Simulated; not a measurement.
**Run report: Al$_{16}$NO$_{23}$, field-gradient calculation (part 2 of 3)**

Al$_{16}$NO$_{23}$ (defect cell, 40 atoms in the cell); DFT, PBE, plane waves, PAW, spin-polarised; cutoff 420 eV, 3×3×3 k-mesh, Fermi–Dirac smearing of 0.01 eV, collinear spins. The structure derives from an entry of the Crystallography Open Database.

## Output, continued
```
--- PAW observables at the nuclei: V_zz in 10²¹ V/m², potentials from the cell's mean, atoms counted from 1 ---
  atom   1  Al V_zz =    +0.581026   η = 0.1895   by run symmetry: allowed   C_q = +2.0596 MHz
            electrostatic potential = -1231.486945 V   contact ρ = 10078.495494 e/Å³   contact ρ_s (e/Å³): all electrons -0.002056, valence -0.002041
  atom   2  Al V_zz =    +0.580992   η = 0.1282   by run symmetry: allowed   C_q = +2.0595 MHz
            electrostatic potential = -1231.528503 V   contact ρ = 10078.496801 e/Å³   contact ρ_s (e/Å³): all electrons -0.000868, valence -0.000923
  atom   3  Al V_zz =    -0.838817   η = 0.7397   by run symmetry: allowed   C_q = -2.9734 MHz
            electrostatic potential = -1231.792137 V   contact ρ = 10078.674196 e/Å³   contact ρ_s (e/Å³): all electrons +0.062412, valence +0.059725
  atom   4  Al V_zz =    +0.595313   η = 0.2246   by run symmetry: allowed   C_q = +2.1102 MHz
            electrostatic potential = -1231.625163 V   contact ρ = 10078.507252 e/Å³   contact ρ_s (e/Å³): all electrons -0.004693, valence -0.004801
  atom   5  Al V_zz =    +0.580992   η = 0.1282   by run symmetry: allowed   C_q = +2.0595 MHz
            electrostatic potential = -1231.528503 V   contact ρ = 10078.496801 e/Å³   contact ρ_s (e/Å³): all electrons -0.000868, valence -0.000923
  atom   6  Al V_zz =    +0.581026   η = 0.1895   by run symmetry: allowed   C_q = +2.0596 MHz
            electrostatic potential = -1231.486945 V   contact ρ = 10078.495494 e/Å³   contact ρ_s (e/Å³): all electrons -0.002056, valence -0.002041
  atom   7  Al V_zz =    -0.838817   η = 0.7397   by run symmetry: allowed   C_q = -2.9734 MHz
            electrostatic potential = -1231.792137 V   contact ρ = 10078.674196 e/Å³   contact ρ_s (e/Å³): all electrons +0.062412, valence +0.059725
  atom   8  Al V_zz =    +0.595313   η = 0.2246   by run symmetry: allowed   C_q = +2.1102 MHz
            electrostatic potential = -1231.625163 V   contact ρ = 10078.507252 e/Å³   contact ρ_s (e/Å³): all electrons -0.004693, valence -0.004801
  atom   9  Al V_zz =    -1.825636   η = 0.4200   by run symmetry: allowed   C_q = -6.4715 MHz
            electrostatic potential = -1232.100364 V   contact ρ = 10078.998093 e/Å³   contact ρ_s (e/Å³): all electrons -0.086801, valence -0.088622
  atom  10  Al V_zz =    +0.568478   η = 0.1762   by run symmetry: allowed   C_q = +2.0151 MHz
            electrostatic potential = -1231.602715 V   contact ρ = 10078.508275 e/Å³   contact ρ_s (e/Å³): all electrons +0.006808, valence +0.006560
  atom  11  Al V_zz =    +0.576610   η = 0.1510   by run symmetry: allowed   C_q = +2.0440 MHz
            electrostatic potential = -1231.561104 V   contact ρ = 10078.500442 e/Å³   contact ρ_s (e/Å³): all electrons -0.000349, valence -0.000396
  atom  12  Al V_zz =    +0.610120   η = 0.1197   by run symmetry: allowed   C_q = +2.1627 MHz
            electrostatic potential = -1231.456792 V   contact ρ = 10078.511377 e/Å³   contact ρ_s (e/Å³): all electrons +0.022022, valence +0.021943
  atom  13  Al V_zz =    +0.568478   η = 0.1762   by run symmetry: allowed   C_q = +2.0151 MHz
            electrostatic potential = -1231.602715 V   contact ρ = 10078.508275 e/Å³   contact ρ_s (e/Å³): all electrons +0.006808, valence +0.006560
  atom  14  Al V_zz =    -1.825636   η = 0.4200   by run symmetry: allowed   C_q = -6.4715 MHz
            electrostatic potential = -1232.100364 V   contact ρ = 10078.998093 e/Å³   contact ρ_s (e/Å³): all electrons -0.086801, valence -0.088622
  atom  15  Al V_zz =    +0.576610   η = 0.1510   by run symmetry: allowed   C_q = +2.0440 MHz
            electrostatic potential = -1231.561104 V   contact ρ = 10078.500442 e/Å³   contact ρ_s (e/Å³): all electrons -0.000349, valence -0.000396
  atom  16  Al V_zz =    +0.610120   η = 0.1197   by run symmetry: allowed   C_q = +2.1627 MHz
            electrostatic potential = -1231.456792 V   contact ρ = 10078.511377 e/Å³   contact ρ_s (e/Å³): all electrons +0.022022, valence +0.021943
  atom  17  N  V_zz =   +11.685665   η = 0.0785   by run symmetry: allowed   C_q = +5.7755 MHz
            electrostatic potential = -518.026311 V   contact ρ = 1415.040726 e/Å³   contact ρ_s (e/Å³): all electrons +0.258366, valence +0.912154
  atom  18  O  V_zz =    -3.804488   η = 0.5211   by run symmetry: allowed   C_q = +2.3532 MHz
            electrostatic potential = -625.560265 V   contact ρ = 2154.359655 e/Å³   contact ρ_s (e/Å³): all electrons +0.001090, valence +0.004227
  atom  19  O  V_zz =    -3.942019   η = 0.4868   by run symmetry: allowed   C_q = +2.4382 MHz
            electrostatic potential = -625.456983 V   contact ρ = 2154.342403 e/Å³   contact ρ_s (e/Å³): all electrons +0.003521, valence +0.007192
  atom  20  O  V_zz =    -3.942019   η = 0.4868   by run symmetry: allowed   C_q = +2.4382 MHz
            electrostatic potential = -625.456983 V   contact ρ = 2154.342403 e/Å³   contact ρ_s (e/Å³): all electrons +0.003521, valence +0.007192
  atom  21  O  V_zz =    -3.971135   η = 0.4451   by run symmetry: allowed   C_q = +2.4562 MHz
            electrostatic potential = -625.427756 V   contact ρ = 2154.443676 e/Å³   contact ρ_s (e/Å³): all electrons +0.032512, valence +0.059747
  atom  22  O  V_zz =    -3.799866   η = 0.4925   by run symmetry: allowed   C_q = +2.3503 MHz
            electrostatic potential = -625.477254 V   contact ρ = 2154.362082 e/Å³   contact ρ_s (e/Å³): all electrons +0.007759, valence +0.013641
  atom  23  O  V_zz =    -3.920508   η = 0.4655   by run symmetry: allowed   C_q = +2.4249 MHz
            electrostatic potential = -625.601611 V   contact ρ = 2154.363280 e/Å³   contact ρ_s (e/Å³): all electrons +0.005217, valence +0.013359
  atom  24  O  V_zz =    -3.935717   η = 0.6217   by run symmetry: allowed   C_q = +2.4343 MHz
            electrostatic potential = -625.595228 V   contact ρ = 2154.459911 e/Å³   contact ρ_s (e/Å³): all electrons +0.010242, valence +0.027127
  atom  25  O  V_zz =    -3.920508   η = 0.4655   by run symmetry: allowed   C_q = +2.4249 MHz
            electrostatic potential = -625.601611 V   contact ρ = 2154.363280 e/Å³   contact ρ_s (e/Å³): all electrons +0.005217, valence +0.013359
  atom  26  O  V_zz =    -3.935717   η = 0.6217   by run symmetry: allowed   C_q = +2.4343 MHz
            electrostatic potential = -625.595228 V   contact ρ = 2154.459911 e/Å³   contact ρ_s (e/Å³): all electrons +0.010242, valence +0.027127
  atom  27  O  V_zz =    -3.799866   η = 0.4925   by run symmetry: allowed   C_q = +2.3503 MHz
            electrostatic potential = -625.477254 V   contact ρ = 2154.362082 e/Å³   contact ρ_s (e/Å³): all electrons +0.007759, valence +0.013641
  atom  28  O  V_zz =    -3.971135   η = 0.4451   by run symmetry: allowed   C_q = +2.4562 MHz
            electrostatic potential = -625.427756 V   contact ρ = 2154.443676 e/Å³   contact ρ_s (e/Å³): all electrons +0.032512, valence +0.059747
  atom  29  O  V_zz =    -3.956725   η = 0.4877   by run symmetry: allowed   C_q = +2.4473 MHz
            electrostatic potential = -625.462445 V   contact ρ = 2154.329647 e/Å³   contact ρ_s (e/Å³): all electrons +0.001857, valence +0.002367
  atom  30  O  V_zz =    -4.019881   η = 0.4397   by run symmetry: allowed   C_q = +2.4864 MHz
            electrostatic potential = -625.440432 V   contact ρ = 2154.337891 e/Å³   contact ρ_s (e/Å³): all electrons +0.003047, valence +0.006275
  atom  31  O  V_zz =    -3.668105   η = 0.4211   by run symmetry: allowed   C_q = +2.2688 MHz
            electrostatic potential = -625.657913 V   contact ρ = 2154.422367 e/Å³   contact ρ_s (e/Å³): all electrons -0.005416, valence +0.002143
  atom  32  O  V_zz =    -3.668105   η = 0.4211   by run symmetry: allowed   C_q = +2.2688 MHz
            electrostatic potential = -625.657913 V   contact ρ = 2154.422367 e/Å³   contact ρ_s (e/Å³): all electrons -0.005416, valence +0.002143
  atom  33  O  V_zz =    -3.497695   η = 0.5756   by run symmetry: allowed   C_q = +2.1634 MHz
            electrostatic potential = -625.510209 V   contact ρ = 2154.453117 e/Å³   contact ρ_s (e/Å³): all electrons +0.019612, valence +0.047729
  atom  34  O  V_zz =    -3.922011   η = 0.5025   by run symmetry: allowed   C_q = +2.4258 MHz
            electrostatic potential = -625.525859 V   contact ρ = 2154.327577 e/Å³   contact ρ_s (e/Å³): all electrons -0.000393, valence +0.000112
  atom  35  O  V_zz =    -3.914095   η = 0.5030   by run symmetry: allowed   C_q = +2.4210 MHz
            electrostatic potential = -625.244894 V   contact ρ = 2154.587478 e/Å³   contact ρ_s (e/Å³): all electrons +0.087038, valence +0.145873
  atom  36  O  V_zz =    -3.856757   η = 0.5134   by run symmetry: allowed   C_q = +2.3855 MHz
            electrostatic potential = -625.505013 V   contact ρ = 2154.333925 e/Å³   contact ρ_s (e/Å³): all electrons -0.000916, valence -0.000463
  atom  37  O  V_zz =    -3.914095   η = 0.5030   by run symmetry: allowed   C_q = +2.4210 MHz
            electrostatic potential = -625.244894 V   contact ρ = 2154.587478 e/Å³   contact ρ_s (e/Å³): all electrons +0.087038, valence +0.145873
  atom  38  O  V_zz =    -3.856757   η = 0.5134   by run symmetry: allowed   C_q = +2.3855 MHz
            electrostatic potential = -625.505013 V   contact ρ = 2154.333925 e/Å³   contact ρ_s (e/Å³): all electrons -0.000916, valence -0.000463
  atom  39  O  V_zz =    -3.922011   η = 0.5025   by run symmetry: allowed   C_q = +2.4258 MHz
            electrostatic potential = -625.525859 V   contact ρ = 2154.327577 e/Å³   contact ρ_s (e/Å³): all electrons -0.000393, valence +0.000112
  atom  40  O  V_zz =    -3.497695   η = 0.5756   by run symmetry: allowed   C_q = +2.1634 MHz
            electrostatic potential = -625.510209 V   contact ρ = 2154.453117 e/Å³   contact ρ_s (e/Å³): all electrons +0.019612, valence +0.047729
--- Band table (eV; the first three rows and the last of 20) ---
  k-point 0 ↑: bands = ["-11.4435", "-10.3541", "-10.3155", "-10.1821", "-9.7048", "-9.6483", "-9.6231", "-9.4731", "-9.4200", "-9.3503", "-9.2615", "-9.2488", "-9.1890", "-9.0812", "-9.0475", "-8.9926", "-8.9024", "-8.8625", "-8.6680", "-8.5896", "-8.5828", "-8.5107", "-8.4937", "-5.1387", "0.8600", "1.5806", "1.6151", "1.6702", "1.8968", "2.0244", "2.0723", "2.0869", "2.2104", "2.3278", "3.0032", "3.0354", "3.0879", "3.1407", "3.2018", "3.2331", "3.3774", "3.4036", "3.4309", "3.5253", "3.5738", "3.6353", "3.8083", "3.8257", "3.9131", "3.9710", "4.0409", "4.0910", "4.4238", "4.4871", "4.5651", "4.6083", "4.8327", "5.1985", "5.2206", "5.3045", "5.4376", "5.4746", "5.5907", "5.9515", "5.9622", "6.0160", "6.1828", "6.2030", "6.2554", "6.2932", "6.2977", "6.3678", "6.3873", "6.4278", "6.4372", "6.4436", "6.4840", "6.5948", "6.6839", "6.7131", "6.7361", "6.8174", "6.8349", "6.9318", "6.9342", "6.9999", "7.1998", "7.2038", "7.2788", "7.3190", "7.4974", "7.5573", "7.5886", "7.7762", "7.9274", "8.0857", "14.0976", "16.9259", "17.3743", "17.3792", "17.3913", "17.4910", "17.4991", "17.6126", "17.6978", "17.7220", "17.8742", "18.1454", "18.2200", "18.4055", "18.5366", "18.8776", "18.8813", "18.9269", "19.0410", "19.0821", "19.1115", "19.1494", "19.2716", "19.2924", "19.3068", "19.5187", "19.6491", "20.1477", "20.1713", "20.1911", "20.5966", "20.6037", "20.6176", "20.6513", "20.6652", "20.7037", "20.7735", "20.8380", "20.8500", "21.0691"]
  k-point 1 ↑: bands = ["-11.2731", "-10.7348", "-10.1787", "-10.1757", "-9.7994", "-9.7696", "-9.5725", "-9.5300", "-9.3973", "-9.3130", "-9.2708", "-9.2105", "-9.1537", "-9.0674", "-9.0179", "-8.8943", "-8.8393", "-8.7636", "-8.6916", "-8.6488", "-8.5801", "-8.5286", "-8.5102", "-5.1265", "1.1412", "1.5154", "1.6350", "1.7680", "1.8266", "1.8649", "2.0803", "2.0892", "2.1649", "2.4341", "2.7207", "2.7845", "2.8564", "2.8745", "2.8885", "2.9761", "3.1420", "3.1846", "3.3558", "3.5819", "3.6644", "3.7624", "3.7970", "3.8496", "4.1804", "4.2391", "4.3341", "4.3965", "4.5456", "4.7345", "4.8596", "5.0141", "5.2112", "5.2622", "5.3330", "5.3760", "5.5094", "5.5601", "5.6242", "5.6849", "5.8786", "5.9105", "5.9880", "6.0273", "6.0458", "6.1004", "6.1934", "6.3199", "6.4070", "6.4472", "6.4623", "6.4942", "6.5172", "6.5825", "6.7749", "6.7843", "6.8639", "6.8981", "6.9781", "6.9957", "7.0124", "7.0244", "7.0788", "7.1412", "7.1750", "7.2891", "7.3718", "7.4317", "7.4672", "7.5731", "7.8372", "8.0870", "14.8589", "16.3823", "17.4275", "17.4971", "17.5205", "17.6514", "17.7410", "17.7690", "17.8383", "17.8504", "17.8943", "17.9439", "18.0477", "18.1262", "18.2753", "18.5483", "18.6327", "18.7285", "18.8485", "18.9330", "18.9716", "19.1236", "19.3221", "19.4026", "19.4764", "19.5346", "19.5471", "19.8275", "20.0240", "20.1025", "20.3151", "20.6198", "20.7728", "21.0069", "21.0367", "21.0420", "21.0943", "21.1434", "21.1691", "21.2097"]
  k-point 2 ↑: bands = ["-11.2649", "-10.7788", "-10.2015", "-10.0740", "-9.8246", "-9.7113", "-9.6044", "-9.5317", "-9.3745", "-9.3544", "-9.3023", "-9.2296", "-9.1576", "-9.0817", "-9.0013", "-8.9193", "-8.8177", "-8.7445", "-8.7205", "-8.6152", "-8.5754", "-8.5370", "-8.4973", "-5.1306", "1.1421", "1.5563", "1.5931", "1.7475", "1.8094", "1.8634", "2.0800", "2.1191", "2.2829", "2.5035", "2.7244", "2.7740", "2.7973", "2.8960", "2.9228", "2.9704", "3.0319", "3.2095", "3.3370", "3.5812", "3.6270", "3.7388", "3.7574", "3.8488", "4.1593", "4.2114", "4.2819", "4.3914", "4.4448", "4.7922", "4.9295", "4.9997", "5.2121", "5.2500", "5.3214", "5.4328", "5.5459", "5.5651", "5.6314", "5.7074", "5.8911", "5.9271", "5.9456", "6.0377", "6.0564", "6.1192", "6.2649", "6.3229", "6.3797", "6.4175", "6.4742", "6.5090", "6.5742", "6.6333", "6.6925", "6.7442", "6.8507", "6.8939", "6.9373", "6.9784", "7.0155", "7.0338", "7.0984", "7.2001", "7.2514", "7.3039", "7.3715", "7.4351", "7.5293", "7.5969", "7.7383", "7.9675", "14.8606", "16.3576", "17.4330", "17.4888", "17.5574", "17.6514", "17.6849", "17.7848", "17.8306", "17.8575", "17.8967", "17.9560", "18.0415", "18.1221", "18.2687", "18.4204", "18.6624", "18.7731", "18.8483", "18.9599", "18.9795", "19.1103", "19.3310", "19.3993", "19.4915", "19.5280", "19.6828", "19.8232", "20.0231", "20.0754", "20.3454", "20.6583", "20.7680", "21.0113", "21.0390", "21.0471", "21.0739", "21.1494", "21.1645", "21.2264"]
  k-point 9 ↓: bands = ["-10.8964", "-10.5575", "-10.4692", "-10.3652", "-10.1204", "-10.0252", "-9.8999", "-9.6004", "-9.1036", "-9.0821", "-9.0430", "-8.9902", "-8.9704", "-8.9307", "-8.9058", "-8.8548", "-8.8483", "-8.7764", "-8.7088", "-8.6550", "-8.5984", "-8.5602", "-8.5369", "-4.1744", "1.2195", "1.5090", "1.5452", "1.6325", "1.6777", "1.7165", "1.9204", "1.9735", "2.2664", "2.3529", "2.4654", "2.6199", "2.7213", "2.8091", "2.9006", "3.3099", "3.5058", "3.6183", "3.7014", "3.7296", "3.7679", "3.8638", "3.9359", "4.0096", "4.0913", "4.3909", "4.4838", "4.6042", "4.6432", "4.6913", "4.7565", "4.9562", "5.3704", "5.4142", "5.4358", "5.4770", "5.5067", "5.6007", "5.6748", "5.7345", "5.7687", "5.8954", "5.9054", "5.9493", "6.0304", "6.0673", "6.1435", "6.3093", "6.3564", "6.3771", "6.3939", "6.4302", "6.5134", "6.5767", "6.6856", "6.8136", "6.8969", "6.9023", "6.9712", "6.9867", "7.0690", "7.1640", "7.2562", "7.2639", "7.3361", "7.3706", "7.4276", "7.4907", "7.5257", "7.8454", "8.1258", "9.0554", "16.0230", "16.6331", "16.8653", "16.9279", "17.1830", "17.4426", "17.4947", "17.5804", "17.6729", "17.8022", "17.8674", "17.9328", "18.0371", "18.4921", "18.6455", "18.6754", "18.7169", "18.8662", "18.9701", "19.0300", "19.1070", "19.3056", "19.5127", "19.6830", "19.7864", "19.8249", "20.0123", "20.1093", "20.1650", "20.2357", "20.2864", "20.3657", "20.5819", "20.6107", "20.7027", "20.9716", "21.0331", "21.0697", "21.1629", "21.2050"]
--- Löwdin populations: 40 sites ---
  site symbol       q [e]    m [muB]
     0     Al      1.7067    -0.0012
     1     Al      1.7067    -0.0002
     2     Al      1.7244     0.0062
     3     Al      1.7069    -0.0000
     4     Al      1.7067    -0.0002
     5     Al      1.7067    -0.0012
     6     Al      1.7244     0.0062
     7     Al      1.7069    -0.0000
     8     Al      1.7434    -0.0055
     9     Al      1.7082    -0.0002
    10     Al      1.7076    -0.0002
    11     Al      1.7051     0.0010
    12     Al      1.7082    -0.0002
    13     Al      1.7434    -0.0055
    14     Al      1.7076    -0.0002
    15     Al      1.7051     0.0010
    16      N      5.7662     0.7632
    17      O      6.7988     0.0022
    18      O      6.7983     0.0028
    19      O      6.7983     0.0028
    20      O      6.7925     0.0199
    21      O      6.7977     0.0044
    22      O      6.7977     0.0062
    23      O      6.7976     0.0122
    24      O      6.7977     0.0062
    25      O      6.7976     0.0122
    26      O      6.7977     0.0044
    27      O      6.7925     0.0199
    28      O      6.7991     0.0002
    29      O      6.7982     0.0025
    30      O      6.7998     0.0056
    31      O      6.7998     0.0056
    32      O      6.7928     0.0206
    33      O      6.7976     0.0005
    34      O      6.7850     0.0419
    35      O      6.7992     0.0004
    36      O      6.7850     0.0419
    37      O      6.7992     0.0004
    38      O      6.7976     0.0005
    39      O      6.7928     0.0206
  spilling = 0.007869 (of n_electrons = 191.000000)
```

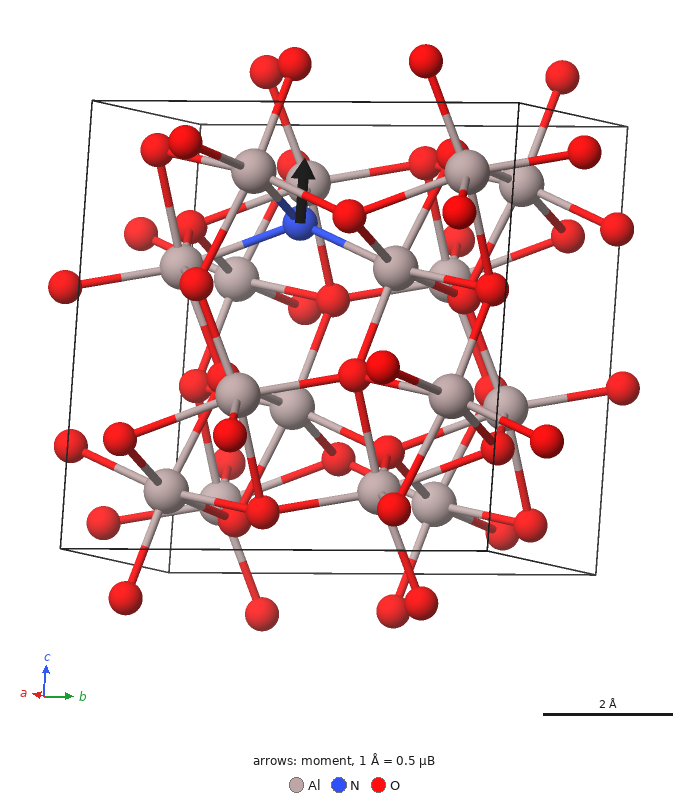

**Figure 1.** Magnetic moments of the sites as black arrows (ball-and-stick view of the cell of the calculation, seen at an oblique angle; bonded neighbours outside the cell are drawn too); small moments hardly show. The run is collinear, so the axis drawn is arbitrary. Site moments: N17 (0.51 μB). They are counted near the atoms and needn't add up to the moment of the cell. Atoms are counted from 1 in the order of the input.

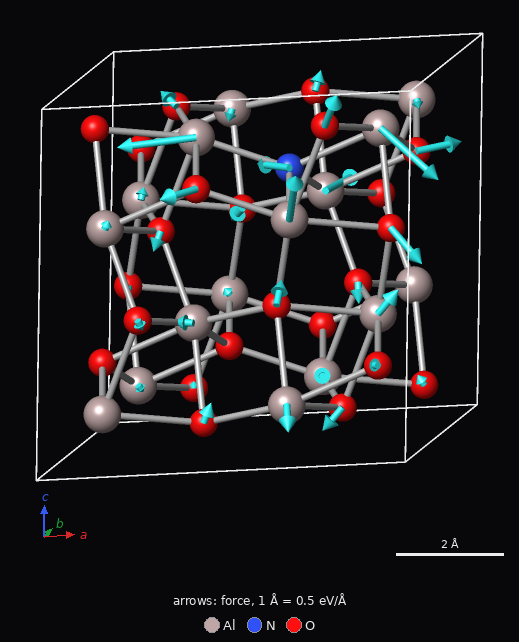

**Figure 2.** Forces on the atoms as teal arrows (ball-and-stick view of the cell of the calculation, seen slightly off an axis); the smallest are left out. The largest act on Al3, Al7 (0.76 eV/Å); Al9, Al14 (0.75 eV/Å); N17 (0.52 eV/Å); O24, O26 (0.49 eV/Å), among others. Atoms are counted from 1 in the order of the input and aren't labelled in the picture. The geometry is not a stationary point of this energy.

A run of the calculation behind this (40 atoms in its input) needed 3 min of wall time on 4 threads of Arm Neoverse V2, with a peak memory of 2.6 GiB. Command: `dft run input.yaml --threads 4 --pin off --max-ram 8192MiB --backend cpu --events-out ev --progress --plain --runs-dir out`. The host was shared with other jobs. The program was a development build.
